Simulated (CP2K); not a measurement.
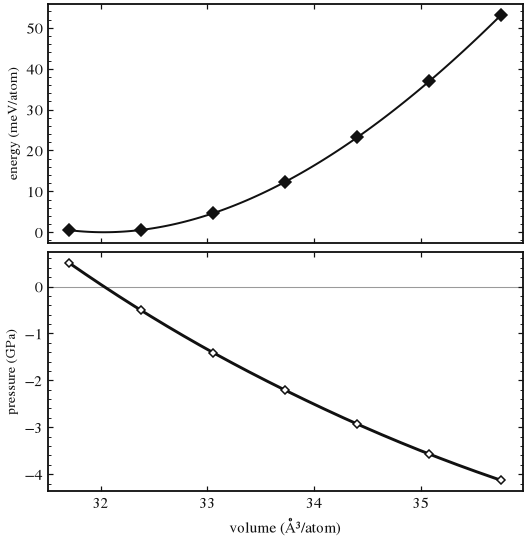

The figure shows the energy and pressure against volume for TePb, space group Fm-3m (No. 225).

Cell as given: a = 4.569 Å, b = 4.569 Å, c = 4.569 Å, α = 60.00°, β = 60.00°, γ = 60.00°; 2 atoms.

Computed with CP2K 2026.2: DFT in Gaussian orbitals with a plane-wave density, no spin polarisation; energies at scaled volumes of the given cell, shape and fractions fixed, counted from the fit's minimum, third-order Birch-Murnaghan fit. Level: LDA.

```
         setting                                                                                                                        value
          k mesh                                                                                                                        7×7×7
     occupations                                                                                                                  Fermi–Dirac
  smearing width                                                                                                                      0.05 eV
      potentials                                                                                                 GTH PADE with UZH TZVP basis
  density cutoff                                                                                                                      6123 eV
program settings  ngrids 5, basis sets Pb TZVP-MOLOPT-PBE-GTH-q4, basis sets Te TZVP-MOLOPT-PBE-GTH-q6, cutoff ry 450 Ry, rel cutoff ry 60 Ry
```

Give the values behind the plot as a table.

| volume (Å³/atom) | energy (meV/atom) | pressure (GPa) |
| --- | --- | --- |
| 31.71 | 0.50 | 0.50 |
| 32.38 | 0.57 | −0.51 |
| 33.05 | 4.66 | −1.41 |
| 33.73 | 12.32 | −2.21 |
| 34.40 | 23.18 | −2.93 |
| 35.08 | 36.88 | −3.57 |
| 35.75 | 53.11 | −4.13 |

Keep in mind: spin-orbit coupling left out, heavy elements.

Timing: the LDA equation of state behind this (2 atoms in its input) took 62 s of wall time on 2 threads of Arm Neoverse V1. The host was shared with other jobs.
